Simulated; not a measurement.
**Run report: WO₂, geometry relaxation (part 1 of 3)**

The run: geometry relaxation of WO₂ (slab, 15 atoms in the cell). Method and program: DFT PBE, scalar-relativistic, plane waves, PAW, no spin polarisation.

The structure derives from an entry of the Crystallography Open Database. The input holds or restrains some coordinates. Forces given for the steps count only the free coordinates. It belongs to a series of runs on one base structure; here: clean slab, lower half held.

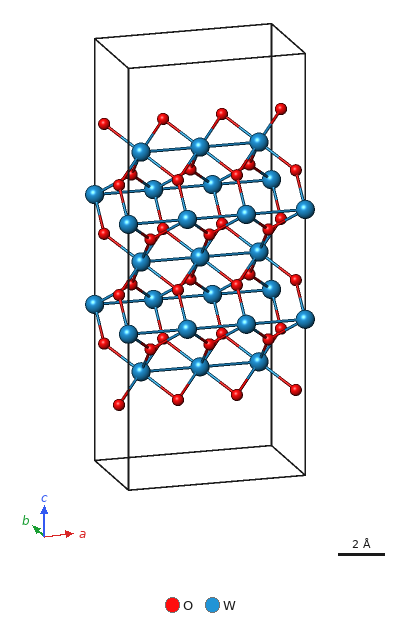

*The input geometry (ball-and-stick view of the 3 × 1 repeat of the cell, with the vacuum cut short, seen slightly off an axis). An atom can appear more than once, as a periodic image.*

Near neighbours in the periodic cell (some may lie outside the picture): O has 2 W at 2.06 Å; W has 5 O at 1.98 to 2.06 Å and 2 W at 2.70 Å; O has 3 W at 1.98 to 2.06 Å; W has 6 O at 1.98 to 2.06 Å and 2 W at 2.70 Å.

### Input
```yaml
crystal:
  lattice:
    - [2.7000042466, 0.0, 0.0]
    - [0.0, 4.9966657505, 0.0]
    - [0.0, 0.0, 29.1874038546]
  atoms:
    - { symbol: O, position: [0.0, 0.2804463553, 0.291221516] }
    - { symbol: W, position: [0.5, 0.5, 0.3288074618] }
    - { symbol: O, position: [0.0, 0.7195536447, 0.3663934075] }
    - { symbol: O, position: [0.5, 0.2195536447, 0.3768177852] }
    - { symbol: W, position: [0.0, 0.0, 0.4144037309] }
    - { symbol: O, position: [0.5, 0.7804463553, 0.4519896766] }
    - { symbol: O, position: [0.0, 0.2804463553, 0.4624140543] }
    - { symbol: W, position: [0.5, 0.5, 0.5] }
    - { symbol: O, position: [0.0, 0.7195536447, 0.5375859457] }
    - { symbol: O, position: [0.5, 0.2195536447, 0.5480103234] }
    - { symbol: W, position: [0.0, 0.0, 0.5855962691] }
    - { symbol: O, position: [0.5, 0.7804463553, 0.6231822148] }
    - { symbol: O, position: [0.0, 0.2804463553, 0.6336065925] }
    - { symbol: W, position: [0.5, 0.5, 0.6711925382] }
    - { symbol: O, position: [0.0, 0.7195536447, 0.708778484] }
basis:
  ecutwfc: 420
kpoints:
  mp_grid: { grid: [11, 6, 1] }
hamiltonian:
  xc: pbe
scf:
  occupations: { method: gaussian, width: 0.1 }
output:
  forces: true
  eigenvalues: true
relax:
  adjacent_minimum: "off"
  f_tol: 0.03
  max_steps: 70
  constraints: [{ sites: [0, 1, 2, 3, 4, 5, 6] }]
efield:
  axis: 3
  dipole_correction: true
  ramp_width: 0.04
```

Machine: 2 threads of Intel Xeon @ 2.50GHz (Skylake/Cascade Lake), 32 GiB of memory available, shared host.

Run as:
```bash
dft run input.yaml --threads 2 --pin off --max-ram 5120MiB --backend cpu --events-out ev --progress --plain --runs-dir out
```

### Log
```
Engine: dft, x86_64-unknown-linux-gnu
Pseudopotentials: kind: paw
Pseudopotential: O, paw, valence charge 6, recommended cutoff 420 eV (normal), O.paw
Pseudopotential: W, paw, valence charge 14, recommended cutoff 420 eV (normal), W.paw
Functional definition: PBE
  parameter kappa = 0.804
  parameter beta = 0.06672455060314922
  exchange = pbe_x(kappa = kappa, mu = beta*pi^2/3)
  correlation = pbe_c(beta = beta)
Crystal: 15 atoms, lattice volume = 393.768 Å³
Basis set: ecut = 420 eV, 7773 PW (Γ), exchange–correlation on 40×72×400 points (8 copies of the dense FFT grid, shifted against one another)
Bands: 80, of which v1, the nominal top of the filled ones, is band 65 counted from 1 (64 counted from 0)
Symmetry: 2 space group operations
k-points: 24 of 66 (time reversal used)
Non-local potential: O, projectors of the file, l = 0: 2, l = 1: 2, l = 2: 1
Non-local potential: W, projectors of the file, l = 0: 3, l = 1: 2, l = 2: 2, l = 3: 1
PAW form: soft (Blöchl's): semilocal exchange-correlation on the pseudo side does not see the compensation charge
PAW one-centre angular grid: O, 110 points (default); XC on 64 Gauss nodes
PAW one-centre angular grid: W, 590 points (default); XC on 64 Gauss nodes
Initial density: superposition of atomic densities (neutral atoms: chi_scale 0, normalization atom), corrected by the library's trained network
Initial wavefunctions: pseudopotential atomic-orbital guess
Functional: x = pbe(κ = 0.804, μ = 0.2195149727645171), c = pbe(β = 0.06672455060314922)
SCF iter   1: F=—  HF=-57597.230814 eV  |F-HF|=—  |Δ(HF+E_count)|=         —  Δρ=9.08e-3  dr2=3.01e0  ethr=1.77e-3  p=-0.000 e·Å  D=-4.40e-14 V/Å  ΔV_dip=0.00 eV  dr2_dipole=7.42e-6  V_vac-E_F(+/−)=5.63/5.63 eV  ⟨swp⟩=6.6  Hψ=8278  notcnv=0  defer=4
efield: sawtooth ramp at fractional position 0.9800 (placed from the atoms, in the widest stretch of the axis that holds none; the zero of the levels goes with the place), width 0.0400; the density the first Hamiltonian is built on has a dipole p = -0.000 e·Å; the dipole correction subtracts the counter field D = -4.40e-14 V/Å, which shifts the + side's vacuum level by +0.00 eV against the − side's; the planar-averaged density in the ramp window peaks in size at 3.8e-6 e/Å³
preconditioner: auto → LDOS  [metal: Δε(μ)=0.036 eV  Ē_g=10.438 eV  σ=0.100 eV  W_gap=0.20  n_scr=54 (ndim 8)  ℏωp=17.8 eV  f_vac=0.532  D(μ)=5.37/eV (n_scr^D=32)  β→1.0]
SCF iter   2: F=—  HF=-57597.127087 eV  |F-HF|=—  |Δ(HF+E_count)|=   1.04e-1  Δρ=3.64e-3  dr2=1.01e-1  ethr=1.77e-3  p=-0.000 e·Å  D=-1.04e-5 V/Å  ΔV_dip=0.00 eV  dr2_dipole=1.66e-6  V_vac-E_F(+/−)=5.54/5.54 eV  ⟨swp⟩=2.0  Hψ=2333  notcnv=0  defer=41
SCF iter   3: F=—  HF=-57597.126118 eV  |F-HF|=—  |Δ(HF+E_count)|=   9.69e-4  Δρ=1.85e-3  dr2=3.15e-2  ethr=7.76e-5  p=0.000 e·Å  D=5.99e-6 V/Å  ΔV_dip=-0.00 eV  dr2_dipole=2.50e-7  V_vac-E_F(+/−)=5.62/5.62 eV  ⟨swp⟩=2.0  Hψ=2604  notcnv=0  defer=141
SCF iter   4: F=—  HF=-57597.123623 eV  |F-HF|=—  |Δ(HF+E_count)|=   2.50e-3  Δρ=3.42e-4  dr2=2.11e-3  ethr=2.42e-5  p=0.000 e·Å  D=1.01e-6 V/Å  ΔV_dip=-0.00 eV  dr2_dipole=2.45e-9  V_vac-E_F(+/−)=5.60/5.60 eV  ⟨swp⟩=2.0  Hψ=2146  notcnv=0  defer=141
SCF iter   5: F=—  HF=-57597.123402 eV  |F-HF|=—  |Δ(HF+E_count)|=   2.21e-4  Δρ=1.02e-4  dr2=9.11e-5  ethr=1.62e-6  p=-0.000 e·Å  D=-1.27e-8 V/Å  ΔV_dip=0.00 eV  dr2_dipole=1.09e-9  V_vac-E_F(+/−)=5.60/5.60 eV  ⟨swp⟩=2.1  Hψ=2703  notcnv=0  defer=98
SCF iter   6: F=-57597.123424 eV  HF=-57597.123416 eV  |F-HF|=7.78e-6  |Δ(HF+E_count)|=   1.41e-5  Δρ=2.48e-5  dr2=1.95e-6  ethr=1.73e-8  p=-0.000 e·Å  D=-2.27e-7 V/Å  ΔV_dip=0.00 eV  dr2_dipole=1.24e-9  V_vac-E_F(+/−)=5.60/5.60 eV  ⟨swp⟩=15.9  Hψ=10900  notcnv=0
SCF 1 converged in 6 iterations: F = -57597.123424 eV  dr2 = 1.95e-6
  greatest PAW one-centre occupation: 1.000 electrons in one spin orbital (limit 2), on the W atom at site 7 (counted from 0), in its partial waves of l = 0
relax step   1: F+E_penalty+E_count = -57597.12342387 eV  Δ(F+E_penalty+E_count) = +0.000e0 eV  max|allowed force component| = 4.412e0 eV/Å  Δτ_max = 0.0000 Å  (6 SCF iters, dr2 threshold 2.25e-5 eV, accepted)
Initial density: handed on by an earlier stage of this run
Initial wavefunctions: those handed on with the density
iter 1 solved again at ethr=8.24e-4 eV; its pass at ethr=3.10e-3 eV (dr2=1.07e0 eV) is discarded
SCF iter   1: F=—  HF=-57597.701632 eV  |F-HF|=—  |Δ(HF+E_count)|=         —  Δρ=8.86e-3  dr2=9.01e-1  ethr=8.24e-4  p=-0.000 e·Å  D=-1.48e-7 V/Å  ΔV_dip=0.00 eV  dr2_dipole=3.47e-1  V_vac-E_F(+/−)=5.55/5.55 eV  ⟨swp⟩=1.0  Hψ=6355  notcnv=0  defer=109
efield: sawtooth ramp at fractional position 0.9800 (handed on by an earlier solve), width 0.0400; the density the first Hamiltonian is built on has a dipole p = -0.000 e·Å; the dipole correction subtracts the counter field D = -1.48e-7 V/Å, which shifts the + side's vacuum level by +0.00 eV against the − side's; the planar-averaged density in the ramp window peaks in size at 1.4e-6 e/Å³
preconditioner: auto → LDOS  [metal: Δε(μ)=0.037 eV  Ē_g=10.534 eV  σ=0.100 eV  W_gap=0.20  n_scr=54 (ndim 8)  ℏωp=17.8 eV  f_vac=0.540  D(μ)=5.93/eV (n_scr^D=32)  β→1.0]
SCF iter   2: F=—  HF=-57597.637254 eV  |F-HF|=—  |Δ(HF+E_count)|=   6.44e-2  Δρ=4.69e-3  dr2=8.49e-2  ethr=6.93e-4  p=0.029 e·Å  D=1.33e-2 V/Å  ΔV_dip=-0.39 eV  dr2_dipole=1.50e-2  V_vac-E_F(+/−)=5.20/5.59 eV  ⟨swp⟩=2.1  Hψ=2893  notcnv=0  defer=109
SCF iter   3: F=—  HF=-57597.628936 eV  |F-HF|=—  |Δ(HF+E_count)|=   8.32e-3  Δρ=1.86e-3  dr2=1.54e-2  ethr=6.53e-5  p=0.021 e·Å  D=9.74e-3 V/Å  ΔV_dip=-0.28 eV  dr2_dipole=8.07e-4  V_vac-E_F(+/−)=5.32/5.60 eV  ⟨swp⟩=2.4  Hψ=3470  notcnv=0  defer=120
SCF iter   4: F=—  HF=-57597.627527 eV  |F-HF|=—  |Δ(HF+E_count)|=   1.41e-3  Δρ=4.31e-4  dr2=8.74e-4  ethr=1.19e-5  p=0.024 e·Å  D=1.11e-2 V/Å  ΔV_dip=-0.32 eV  dr2_dipole=6.82e-5  V_vac-E_F(+/−)=5.28/5.60 eV  ⟨swp⟩=2.7  Hψ=3220  notcnv=0  defer=120
SCF iter   5: F=—  HF=-57597.627725 eV  |F-HF|=—  |Δ(HF+E_count)|=   1.98e-4  Δρ=1.56e-4  dr2=1.39e-4  ethr=6.72e-7  p=0.024 e·Å  D=1.11e-2 V/Å  ΔV_dip=-0.32 eV  dr2_dipole=6.47e-6  V_vac-E_F(+/−)=5.28/5.60 eV  ⟨swp⟩=2.5  Hψ=2826  notcnv=0  defer=120
SCF iter   6: F=—  HF=-57597.627849 eV  |F-HF|=—  |Δ(HF+E_count)|=   1.24e-4  Δρ=7.44e-5  dr2=2.28e-5  ethr=1.07e-7  p=0.024 e·Å  D=1.12e-2 V/Å  ΔV_dip=-0.33 eV  dr2_dipole=4.45e-9  V_vac-E_F(+/−)=5.27/5.60 eV  ⟨swp⟩=2.2  Hψ=3057  notcnv=0  defer=120
SCF iter   7: F=-57597.627868 eV  HF=-57597.627868 eV  |F-HF|=9.51e-8  |Δ(HF+E_count)|=   1.95e-5  Δρ=2.68e-5  dr2=4.17e-6  ethr=1.76e-8  p=0.024 e·Å  D=1.12e-2 V/Å  ΔV_dip=-0.33 eV  dr2_dipole=1.40e-7  V_vac-E_F(+/−)=5.27/5.60 eV  ⟨swp⟩=16.4  Hψ=8775  notcnv=0
SCF 2 converged in 7 iterations: F = -57597.627868 eV  dr2 = 4.17e-6
relax step   2: F+E_penalty+E_count = -57597.62786823 eV  Δ(F+E_penalty+E_count) = -5.044e-1 eV  max|allowed force component| = 1.245e0 eV/Å  Δτ_max = 0.1650 Å  (7 SCF iters, dr2 threshold 1.00e-4 eV, accepted)
iter 1 solved again at ethr=7.73e-4 eV; its pass at ethr=3.10e-3 eV (dr2=1.01e0 eV) is discarded
SCF iter   1: F=—  HF=-57597.960487 eV  |F-HF|=—  |Δ(HF+E_count)|=         —  Δρ=9.44e-3  dr2=8.69e-1  ethr=7.73e-4  p=0.024 e·Å  D=1.12e-2 V/Å  ΔV_dip=-0.33 eV  dr2_dipole=2.41e-1  V_vac-E_F(+/−)=5.22/5.55 eV  ⟨swp⟩=1.1  Hψ=6333  notcnv=0  defer=124
efield: sawtooth ramp at fractional position 0.9800 (handed on by an earlier solve), width 0.0400; the density the first Hamiltonian is built on has a dipole p = 0.024 e·Å; the dipole correction subtracts the counter field D = 1.12e-2 V/Å, which shifts the + side's vacuum level by -0.33 eV against the − side's; the planar-averaged density in the ramp window peaks in size at 2.2e-6 e/Å³
preconditioner: auto → LDOS  [metal: Δε(μ)=0.052 eV  Ē_g=10.628 eV  σ=0.100 eV  W_gap=0.28  n_scr=54 (ndim 8)  ℏωp=17.8 eV  f_vac=0.541  D(μ)=5.13/eV (n_scr^D=32)  β→1.0]
SCF iter   2: F=—  HF=-57597.876723 eV  |F-HF|=—  |Δ(HF+E_count)|=   8.38e-2  Δρ=4.82e-3  dr2=8.30e-2  ethr=6.68e-4  p=0.006 e·Å  D=2.56e-3 V/Å  ΔV_dip=-0.07 eV  dr2_dipole=5.99e-3  V_vac-E_F(+/−)=5.54/5.62 eV  ⟨swp⟩=2.9  Hψ=2913  notcnv=0  defer=124
SCF iter   3: F=—  HF=-57597.860488 eV  |F-HF|=—  |Δ(HF+E_count)|=   1.62e-2  Δρ=9.95e-4  dr2=7.12e-3  ethr=6.39e-5  p=0.009 e·Å  D=3.92e-3 V/Å  ΔV_dip=-0.11 eV  dr2_dipole=8.96e-4  V_vac-E_F(+/−)=5.49/5.60 eV  ⟨swp⟩=2.8  Hψ=3446  notcnv=0  defer=130
SCF iter   4: F=—  HF=-57597.859699 eV  |F-HF|=—  |Δ(HF+E_count)|=   7.89e-4  Δρ=3.32e-4  dr2=2.90e-4  ethr=5.47e-6  p=0.007 e·Å  D=3.34e-3 V/Å  ΔV_dip=-0.10 eV  dr2_dipole=1.37e-7  V_vac-E_F(+/−)=5.51/5.60 eV  ⟨swp⟩=2.3  Hψ=3178  notcnv=0  defer=130
SCF iter   5: F=—  HF=-57597.859731 eV  |F-HF|=—  |Δ(HF+E_count)|=   3.21e-5  Δρ=1.15e-4  dr2=2.69e-5  ethr=7.45e-8  p=0.007 e·Å  D=3.23e-3 V/Å  ΔV_dip=-0.09 eV  dr2_dipole=6.08e-8  V_vac-E_F(+/−)=5.51/5.61 eV  ⟨swp⟩=17.2  Hψ=11879  notcnv=0
SCF iter   6: F=-57597.859783 eV  HF=-57597.859770 eV  |F-HF|=1.22e-5  |Δ(HF+E_count)|=   3.92e-5  Δρ=5.36e-5  dr2=5.65e-6  ethr=2.07e-8  p=0.007 e·Å  D=3.21e-3 V/Å  ΔV_dip=-0.09 eV  dr2_dipole=1.60e-10  V_vac-E_F(+/−)=5.51/5.60 eV  ⟨swp⟩=7.5  Hψ=7377  notcnv=0
SCF 3 converged in 6 iterations: F = -57597.859783 eV  dr2 = 5.65e-6
relax step   3: F+E_penalty+E_count = -57597.85978256 eV  Δ(F+E_penalty+E_count) = -2.319e-1 eV  max|allowed force component| = 8.930e-1 eV/Å  Δτ_max = 0.1949 Å  (6 SCF iters, dr2 threshold 9.69e-5 eV, accepted)
iter 1 solved again at ethr=2.67e-4 eV; its pass at ethr=3.10e-3 eV (dr2=3.48e-1 eV) is discarded
SCF iter   1: F=—  HF=-57598.092101 eV  |F-HF|=—  |Δ(HF+E_count)|=         —  Δρ=8.03e-3  dr2=3.35e-1  ethr=2.67e-4  p=0.007 e·Å  D=3.21e-3 V/Å  ΔV_dip=-0.09 eV  dr2_dipole=7.22e-3  V_vac-E_F(+/−)=5.50/5.59 eV  ⟨swp⟩=1.8  Hψ=6169  notcnv=0  defer=126
efield: sawtooth ramp at fractional position 0.9800 (handed on by an earlier solve), width 0.0400; the density the first Hamiltonian is built on has a dipole p = 0.007 e·Å; the dipole correction subtracts the counter field D = 3.21e-3 V/Å, which shifts the + side's vacuum level by -0.09 eV against the − side's; the planar-averaged density in the ramp window peaks in size at 1.2e-6 e/Å³
preconditioner: auto → LDOS  [metal: Δε(μ)=0.044 eV  Ē_g=10.692 eV  σ=0.100 eV  W_gap=0.24  n_scr=54 (ndim 8)  ℏωp=17.8 eV  f_vac=0.542  D(μ)=4.39/eV (n_scr^D=26)  β→1.0]
SCF iter   2: F=—  HF=-57598.030563 eV  |F-HF|=—  |Δ(HF+E_count)|=   6.15e-2  Δρ=4.56e-3  dr2=9.65e-2  ethr=2.57e-4  p=-0.013 e·Å  D=-5.90e-3 V/Å  ΔV_dip=0.17 eV  dr2_dipole=3.75e-3  V_vac-E_F(+/−)=5.80/5.63 eV  ⟨swp⟩=3.0  Hψ=3779  notcnv=0  defer=126
SCF iter   3: F=—  HF=-57598.005623 eV  |F-HF|=—  |Δ(HF+E_count)|=   2.49e-2  Δρ=6.10e-4  dr2=1.82e-3  ethr=7.42e-5  p=-0.009 e·Å  D=-4.05e-3 V/Å  ΔV_dip=0.12 eV  dr2_dipole=1.71e-5  V_vac-E_F(+/−)=5.74/5.62 eV  ⟨swp⟩=2.1  Hψ=3614  notcnv=0  defer=122
SCF iter   4: F=—  HF=-57598.004832 eV  |F-HF|=—  |Δ(HF+E_count)|=   7.91e-4  Δρ=1.86e-4  dr2=1.01e-4  ethr=1.40e-6  p=-0.010 e·Å  D=-4.53e-3 V/Å  ΔV_dip=0.13 eV  dr2_dipole=4.79e-7  V_vac-E_F(+/−)=5.75/5.62 eV  ⟨swp⟩=3.0  Hψ=4088  notcnv=0  defer=128
SCF iter   5: F=-57598.004865 eV  HF=-57598.004859 eV  |F-HF|=5.53e-6  |Δ(HF+E_count)|=   2.70e-5  Δρ=4.27e-5  dr2=5.63e-6  ethr=4.89e-8  p=-0.010 e·Å  D=-4.54e-3 V/Å  ΔV_dip=0.13 eV  dr2_dipole=2.52e-7  V_vac-E_F(+/−)=5.75/5.62 eV  ⟨swp⟩=16.4  Hψ=10966  notcnv=0
SCF 4 converged in 5 iterations: F = -57598.004865 eV  dr2 = 5.63e-6
relax step   4: F+E_penalty+E_count = -57598.00486464 eV  Δ(F+E_penalty+E_count) = -1.451e-1 eV  max|allowed force component| = 7.984e-1 eV/Å  Δτ_max = 0.1952 Å  (5 SCF iters, dr2 threshold 6.35e-5 eV, accepted)
SCF iter   1: F=—  HF=-57598.175545 eV  |F-HF|=—  |Δ(HF+E_count)|=         —  Δρ=8.23e-3  dr2=3.56e-1  ethr=3.10e-3  p=-0.010 e·Å  D=-4.54e-3 V/Å  ΔV_dip=0.13 eV  dr2_dipole=4.01e-2  V_vac-E_F(+/−)=5.77/5.64 eV  ⟨swp⟩=3.4  Hψ=4023  notcnv=0  defer=84
efield: sawtooth ramp at fractional position 0.9800 (handed on by an earlier solve), width 0.0400; the density the first Hamiltonian is built on has a dipole p = -0.010 e·Å; the dipole correction subtracts the counter field D = -4.54e-3 V/Å, which shifts the + side's vacuum level by +0.13 eV against the − side's; the planar-averaged density in the ramp window peaks in size at 1.6e-6 e/Å³
preconditioner: auto → LDOS  [metal: Δε(μ)=0.025 eV  Ē_g=10.703 eV  σ=0.100 eV  W_gap=0.14  n_scr=54 (ndim 8)  ℏωp=17.8 eV  f_vac=0.540  D(μ)=4.51/eV (n_scr^D=26)  β→1.0]
SCF iter   2: F=—  HF=-57598.113823 eV  |F-HF|=—  |Δ(HF+E_count)|=   6.17e-2  Δρ=4.66e-3  dr2=9.67e-2  ethr=2.74e-4  p=-0.021 e·Å  D=-9.70e-3 V/Å  ΔV_dip=0.28 eV  dr2_dipole=2.10e-3  V_vac-E_F(+/−)=5.92/5.64 eV  ⟨swp⟩=2.9  Hψ=4129  notcnv=0  defer=133
SCF iter   3: F=—  HF=-57598.084658 eV  |F-HF|=—  |Δ(HF+E_count)|=   2.92e-2  Δρ=7.75e-4  dr2=3.85e-3  ethr=7.44e-5  p=-0.019 e·Å  D=-8.70e-3 V/Å  ΔV_dip=0.25 eV  dr2_dipole=5.66e-4  V_vac-E_F(+/−)=5.89/5.63 eV  ⟨swp⟩=2.3  Hψ=3456  notcnv=0  defer=131
SCF iter   4: F=—  HF=-57598.083916 eV  |F-HF|=—  |Δ(HF+E_count)|=   7.42e-4  Δρ=2.38e-4  dr2=2.54e-4  ethr=2.96e-6  p=-0.019 e·Å  D=-8.93e-3 V/Å  ΔV_dip=0.26 eV  dr2_dipole=1.16e-5  V_vac-E_F(+/−)=5.89/5.63 eV  ⟨swp⟩=3.0  Hψ=3866  notcnv=0  defer=126
SCF iter   5: F=-57598.083918 eV  HF=-57598.083914 eV  |F-HF|=4.33e-6  |Δ(HF+E_count)|=   2.47e-6  Δρ=7.05e-5  dr2=1.54e-5  ethr=7.69e-8  p=-0.019 e·Å  D=-8.87e-3 V/Å  ΔV_dip=0.26 eV  dr2_dipole=1.94e-7  V_vac-E_F(+/−)=5.89/5.63 eV  ⟨swp⟩=16.2  Hψ=11154  notcnv=0
SCF 5 converged in 5 iterations: F = -57598.083918 eV  dr2 = 1.54e-5
relax step   5: F+E_penalty+E_count = -57598.08391799 eV  Δ(F+E_penalty+E_count) = -7.905e-2 eV  max|allowed force component| = 5.251e-1 eV/Å  Δτ_max = 0.2000 Å  (5 SCF iters, dr2 threshold 1.00e-4 eV, accepted)
```
